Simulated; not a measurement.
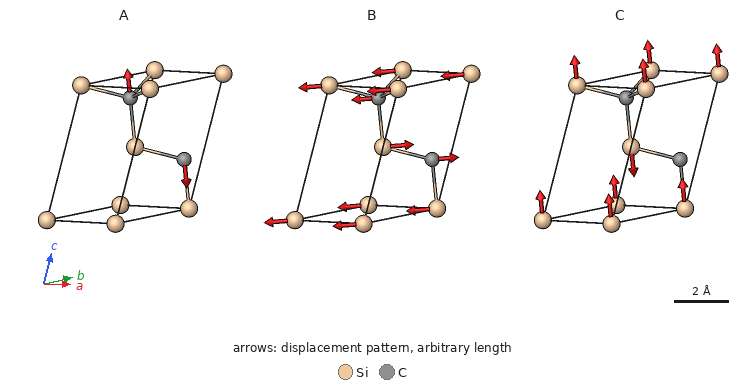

Three modes of a crystal of SiC at the zone centre of a doubled cell, in no order (one member of each degenerate set). The red arrows give the relative displacements of the atoms. The picture is a ball-and-stick view of the cell of the calculation, seen from a free direction.

The calculation used DFT r2SCAN, scalar-relativistic, plane waves, PAW. Set-up: plane-wave cutoff 500 eV; k-point mesh 12 × 12 × 10; occupations gaussian; smearing width 0.05 eV; no spin polarisation.

Frequencies are those without the non-analytic (LO–TO) term.

Order them from the lowest to the highest frequency (imaginary ones first).

B (272 cm⁻¹), C (622 cm⁻¹), A (844 cm⁻¹). B, doubly degenerate: All motion is along [1 1 0] of the drawn cell; atoms of one kind move against one another, with no net shift of any sublattice; it mainly bends the C–Si bonds; the kinetic energy is shared as Si 75 %, C 25 %. C, non-degenerate: All motion is along [1 1 −3] of the drawn cell; atoms of one kind move against one another, with no net shift of any sublattice; it stretches the shortest C–Si bonds (1.89 Å). A, non-degenerate: The Si atoms hardly move; all motion is along [1 1 −3] of the drawn cell; atoms of one kind move against one another, with no net shift of their sublattice; it stretches the shortest C–Si bonds (1.89 Å).

Run time: the r2SCAN phonon run behind this needed 1.8 min of wall time on 2 threads of Intel Xeon 6975P-C (Granite Rapids), with a peak memory of 1.1 GiB. Launch command: `dft run input.yaml --threads 2 --pin off --max-ram 5120MiB --backend cpu --events-out ev --progress --plain --runs-dir out`. The host was shared with other jobs. The program was a development build.
